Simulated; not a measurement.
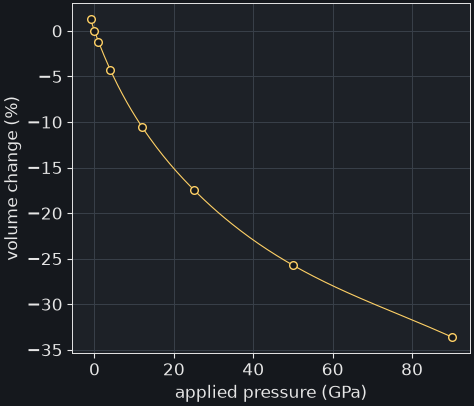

The picture above shows the volume change against applied pressure.

How it was computed, with an electronic-structure code: volume, enthalpy and cell of a crystal along a series of hydrostatic pressures at zero temperature, keeping its symmetry; changes are against the given cell; the k mesh follows the cell and the gap; plane waves with PAW datasets, Γ-centred k mesh; energies extrapolated to zero smearing. Level: PBE, no spin polarisation.

### For which of these solids was it computed?
A. MgAu, Pm-3m (No. 221), 18.1 Å³/atom
B. TiRh, P4/mmm (No. 123), 15.0 Å³/atom
C. LiNiN, P-6m2 (No. 187), 13.0 Å³/atom

A, MgAu: volume change from −33.60 % to 1.27 %. The others give: TiRh, volume change from −18.38 % to 1.67 %; LiNiN, volume change from −39.29 % to 10.54 %.

For LiNiN, limits of the calculation: no spin polarisation, a magnetic state may lie lower.

For MgAu, limits of the calculation: far from the equilibrium volume.

For TiRh, limits of the calculation: far from the equilibrium volume.

Run times: 22 timed runs behind this (inputs of 2 to 3 atoms) took 5.7 s to 1.8 min of wall time each (median 31 s), on 1 to 4 threads of Arm Neoverse V1 or Arm Neoverse V2 (where recorded). Some hosts were shared with other jobs. The program was a development build.
